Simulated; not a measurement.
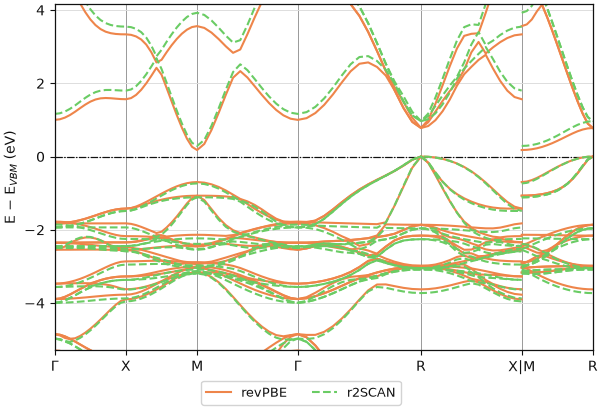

Band structures of Cu$_{3}$N, space group Pm-3m, 4 atoms in the cell (cubic a = 3.807 Å), by two methods on the same cell. Each is counted from its own valence-band top.

**What changes from one method to the other?**

revPBE gives a gap of 0.18 eV along the path and r2SCAN gives a gap of 0.29 eV along the path. Over the top 3 filled bands the two differ by 0.05 eV on average.

Settings. revPBE: built-in PAW, no spin polarisation, no spin-orbit coupling, 7×7×7 k mesh, 420 eV cutoff, Fermi-Dirac smearing of 0.05 eV. r2SCAN: built-in PAW, no spin polarisation, no spin-orbit coupling, 7×7×7 k mesh, 500 eV cutoff, Fermi-Dirac smearing of 0.05 eV.

The cell is at 5 GPa in revPBE and −2 GPa in r2SCAN. The PAW data sets were made with another functional. LDA, GGA and most meta-GGA functionals understate gaps.

Time and hardware: of two timed runs behind this (inputs of 4 atoms), the shorter took 7.2 s of wall time and the longer 15 s, on 2 threads of Intel Xeon at 2.5 GHz (Skylake/Cascade Lake). The hosts were shared, and the program was a development build.
